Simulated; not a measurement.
H₂SO₄

```xyz
28
Lattice="-8.1823 0.0000 0.0000 0.0000 4.8173 0.0000 3.2039 0.0000 -8.4999" Properties=species:S:1:pos:R:3 pbc="T T T"
H    -2.8140    4.2570   -5.1825
H     1.2772    1.8484   -5.1825
H    -4.4159    0.5603   -0.9325
H    -0.3248    2.9690   -0.9325
H    -3.5499    2.4707   -7.0697
H     0.5413    0.0621   -7.0697
H    -5.1518    2.3466   -2.8197
H    -1.0607    4.7552   -2.8197
S    -5.6510    0.5322   -6.3302
S    -1.5598    2.9408   -6.3302
S    -7.2529    4.2851   -2.0802
S    -3.1618    1.8765   -2.0802
O    -5.4148    1.5287   -7.3393
O    -1.3236    3.9374   -7.3393
O    -6.1523    1.2250   -4.9998
O    -2.0611    3.6337   -4.9998
O    -7.7542    3.5923   -0.7499
O    -3.6630    1.1836   -0.7499
O    -7.0167    3.2886   -3.0893
O    -2.9256    0.8799   -3.0893
O    -2.7389    1.9950   -6.7603
O     1.3523    4.4036   -6.7603
O    -4.6049    4.4539   -5.9251
O    -0.5137    2.0452   -5.9251
O    -6.2068    0.3634   -1.6751
O    -2.1157    2.7721   -1.6751
O    -4.3408    2.8223   -2.5103
O    -0.2496    0.4137   -2.5103
```

Space group Cc; a structure from a database of computed crystals, not necessarily the ambient phase; not relaxed (largest force 0.5 eV/Å); computed pressure about −4 GPa in this cell.

Computed with DFT, r2SCAN, plane-wave PAW, default files, scalar-relativistic.

Question: What will maps of the valence pseudo-density and electron localisation function show?

Answer: O–H (0.99 Å): the density is about 3.7 e/Å³ at the midpoint; the ELF climbs to about 1 towards the hydrogen, as it does in any bond to H: an ordinary covalent bond to hydrogen.
S–O (1.58 Å): ρ is about 1.8 e/Å³ halfway; the ELF peaks at about 0.85 between the atoms, as expected for a shared but strongly polarised pair.

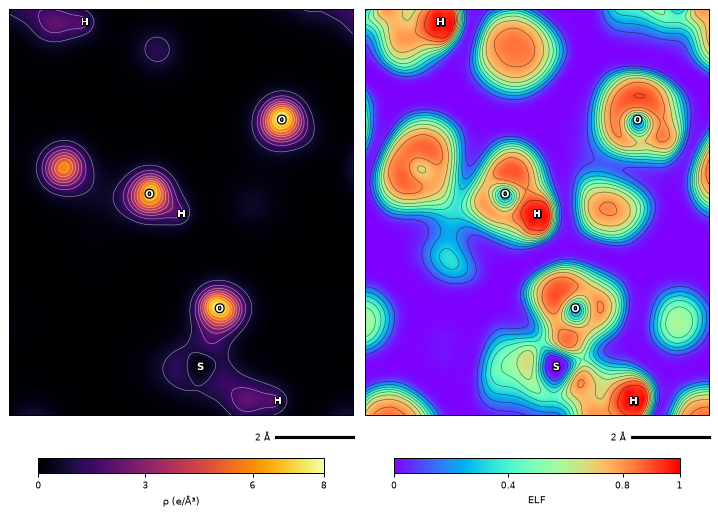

Computed valence pseudo-density and electron localisation function on the (011) plane of the conventional cell, in this order. Atoms just off the plane (H, 0.5 Å away, S, 0.9 Å away and O, 0.3 Å away) can leave unmarked features too.

Run time: the run behind this (14 atoms in its input) took 31 s of wall time on one thread of Intel Xeon Platinum 8488C (Sapphire Rapids). The command was `dft run input.yaml --threads 1 --pin off --max-ram 2560MiB --backend cpu --events-out ev --progress --plain --runs-dir out`. The host was shared, and the program was a development build.
